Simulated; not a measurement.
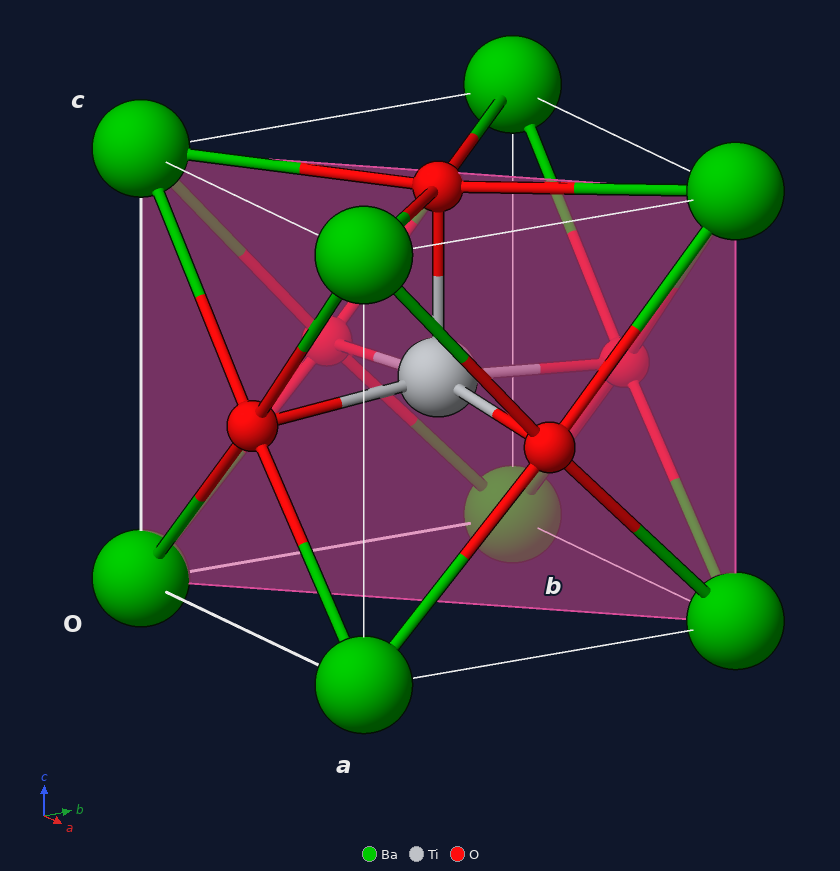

For BaTiO₃, a calculation's input that goes back to an entry of the Crystallography Open Database (an earlier step may have relaxed or displaced it): every member of one family of equally spaced planes, hx + ky + lz = a whole number, that cuts the unit cell is shaded (one member passes through the origin O). Symmetry computed with spglib at a tolerance of 0.002 Å; standard conventional cell.

a = 3.972 Å, b = 3.972 Å, c = 4.112 Å, α = 90.00°, β = 90.00°, γ = 90.00°.

> Index the planes.

(1 −1 0); the opposite sign names the same planes. The member next to the origin meets the axes a at 1, b at −1, c never.

> What is the spacing?

d = 2.809 Å.

> Which atoms of the cell lie in these planes (within 0.03 Å)?

The Ba atom, the Ti atom, 1 of the 3 O.

> The space group is No. 99, P4mm. How many reflections hkl are equivalent to this one (itself included), and does it occur?

4 reflections are equivalent in the Laue class 4/mmm. The space group allows the reflection.

Run time: the PBE dynamics run behind this (20 atoms in its input) took 1.9 min of wall time on 4 threads of Arm Neoverse V2, with a peak memory of 1.1 GiB. The host was shared, and the program was a development build.
